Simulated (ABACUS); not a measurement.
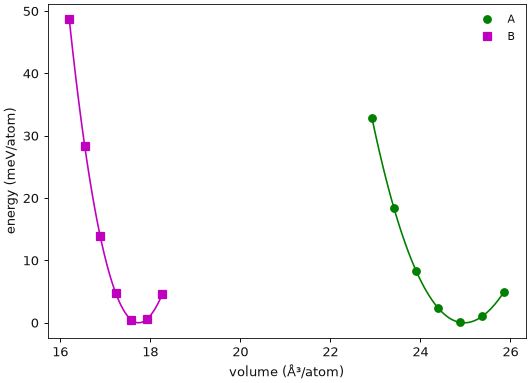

The figure compares two calculations of the energy against volume, each curve from its own zero. The first is for ScS, space group Fm-3m (No. 225).

The cell holds 2 atoms.

Computed with ABACUS 3.10.1: DFT in plane waves or numerical atomic orbitals with pseudopotentials, no spin polarisation; energies at scaled volumes of the given cell, shape and fractions fixed, counted from the fit's minimum, third-order Birch-Murnaghan fit. Level: PBE.

k mesh 9×9×9; occupations Fermi–Dirac; smearing width 0.05 eV; potentials PseudoDojo NC SR 0.4.1 PBE standard; wave cutoff 1075 eV; density cutoff 4299 eV; program settings basis pw.

In the second, Sc is replaced by Sn on all its sites, which gives SnS in the same structure. The second calculation uses wave cutoff 993.216 eV and k mesh 8×8×8.

Which of A and B is the second calculation, and what did the change do?

Answer. A. The equilibrium volume rises from 17.74 to 24.97 Å³/atom (+41 %) and the bulk modulus falls from 99.5 to 54.1 GPa (−46 %).

V0 and the bulk modulus come from third-order Birch–Murnaghan fits.

Time and hardware: 16 timed runs behind this (PBE equation of state; inputs of 2 atoms) took 6.1 to 97 s of wall time each (median 13 s), on 4 MPI ranks of AMD EPYC 7R43 (Zen 3) or Intel Xeon 6975P-C (Granite Rapids). Launch command: `OMP_NUM_THREADS=1 mpirun -np 4 abacus > log`. The hosts were shared with other jobs.
